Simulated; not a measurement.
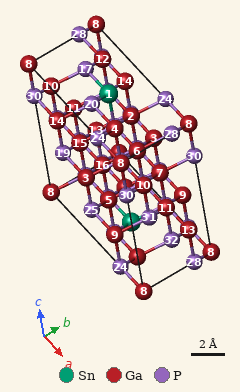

Starting structure of a defect cell of composition Ga₁₅SnP₁₆. A ball-and-stick model of the cell of the calculation, seen from a free direction.

Level of theory: DFT PBE, scalar-relativistic, plane waves, PAW.

Input file:
```yaml
crystal:
  lattice:
    - [-5.5051169769, 5.5051169769, 5.5051169769]
    - [5.5051169769, -5.5051169769, 5.5051169769]
    - [5.5051169769, 5.5051169769, -5.5051169769]
  atoms:
    - { symbol: Sn, position: [0.5, 0.5, 0.0], spin: 0.2 }
    - { symbol: Ga, position: [0.5, 0.75, 0.75] }
    - { symbol: Ga, position: [0.5, 0.0, 0.5] }
    - { symbol: Ga, position: [0.75, 0.25, 0.0] }
    - { symbol: Ga, position: [0.5, 0.25, 0.25] }
    - { symbol: Ga, position: [0.75, 0.5, 0.75] }
    - { symbol: Ga, position: [0.75, 0.75, 0.5] }
    - { symbol: Ga, position: [0.0, 0.0, 0.0] }
    - { symbol: Ga, position: [0.75, 0.0, 0.25] }
    - { symbol: Ga, position: [0.0, 0.25, 0.75] }
    - { symbol: Ga, position: [0.0, 0.5, 0.5] }
    - { symbol: Ga, position: [0.25, 0.75, 0.0] }
    - { symbol: Ga, position: [0.0, 0.75, 0.25] }
    - { symbol: Ga, position: [0.25, 0.0, 0.75] }
    - { symbol: Ga, position: [0.25, 0.25, 0.5] }
    - { symbol: Ga, position: [0.25, 0.5, 0.25] }
    - { symbol: P, position: [0.25, 0.5, 0.0], spin: 0.2 }
    - { symbol: P, position: [0.25, 0.75, 0.75] }
    - { symbol: P, position: [0.25, 0.0, 0.5] }
    - { symbol: P, position: [0.5, 0.25, 0.0], spin: 0.2 }
    - { symbol: P, position: [0.25, 0.25, 0.25] }
    - { symbol: P, position: [0.5, 0.5, 0.75], spin: 0.2 }
    - { symbol: P, position: [0.5, 0.75, 0.5] }
    - { symbol: P, position: [0.75, 0.0, 0.0] }
    - { symbol: P, position: [0.5, 0.0, 0.25] }
    - { symbol: P, position: [0.75, 0.25, 0.75] }
    - { symbol: P, position: [0.75, 0.5, 0.5] }
    - { symbol: P, position: [0.0, 0.75, 0.0] }
    - { symbol: P, position: [0.75, 0.75, 0.25], spin: 0.2 }
    - { symbol: P, position: [0.0, 0.0, 0.75] }
    - { symbol: P, position: [0.0, 0.25, 0.5] }
    - { symbol: P, position: [0.0, 0.5, 0.25] }
  host:
    lattice:
      - [0.0, 2.7525584885, 2.7525584885]
      - [2.7525584885, 0.0, 2.7525584885]
      - [2.7525584885, 2.7525584885, 0.0]
    atoms:
      - { symbol: Ga, position: [0.0, 0.0, 0.0] }
      - { symbol: P, position: [0.25, 0.25, 0.25] }
basis:
  ecutwfc: 420
  xc_grid: 2
kpoints:
  mp_grid: { grid: [2, 2, 2], shift: [0.5, 0.5, 0.5] }
hamiltonian:
  xc: pbe
scf:
  occupations: { method: gaussian, width: 0.02 }
  lower_state_search: "off"
output:
  forces: true
  stress: false
  eigenvalues: true
  populations: true
  charged_corrections:
    defect_position: [0.5, 0.5, 0.0]
    epsilon: [[12.8489, 0.0, 0.0], [0.0, 12.8489, 0.0], [0.0, 0.0, 12.8489]]
  write_density: true
  write_potential: true
  elf: true
  volumetric_format: npy
magnetization:
  spin_polarized: true
relax:
  adjacent_minimum: "off"
  f_tol: 0.03
  max_steps: 40
```

Command:
```bash
dft run input.yaml --threads 8 --pin off --max-ram 16384MiB --backend cpu --events-out ev --progress --plain --runs-dir out
```

Q: Predict the outcome.

A: The largest moves, 0.14 Å, are those of P17, P20, P22 and P29. P17 goes along −a. By element the largest moves are P 0.14 Å, Ga 0.05 Å. Sn stays in place. The cell doesn't change. Some distances before and after: Sn1–P17 2.384 → 2.525 Å, Ga10–P26 2.384 → 2.367 Å, Ga11–P18 2.384 → 2.377 Å. Among the angles between lasting bonds that change: P21–Ga15–P22 109.5° → 105.7°, Sn1–P22–Ga2 109.5° → 106.6°, Ga2–P22–Ga6 109.5° → 112.2°. After 1 accepted move (2 points after the start) the energy has fallen by 0.505 eV per cell of the calculation. Largest force component: 0.99 eV/Å at the start, 0.029 eV/Å at the end. 1 step only repeated the SCF at the same geometry.

The end point in the same view:

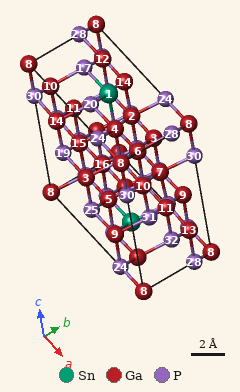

Time and hardware: the PBE relaxation behind this (32 atoms in its input) took 72 s of wall time on 8 threads of Arm Neoverse V1, with a peak memory of 2.5 GiB. The machine was shared with other jobs. The program was a development build.
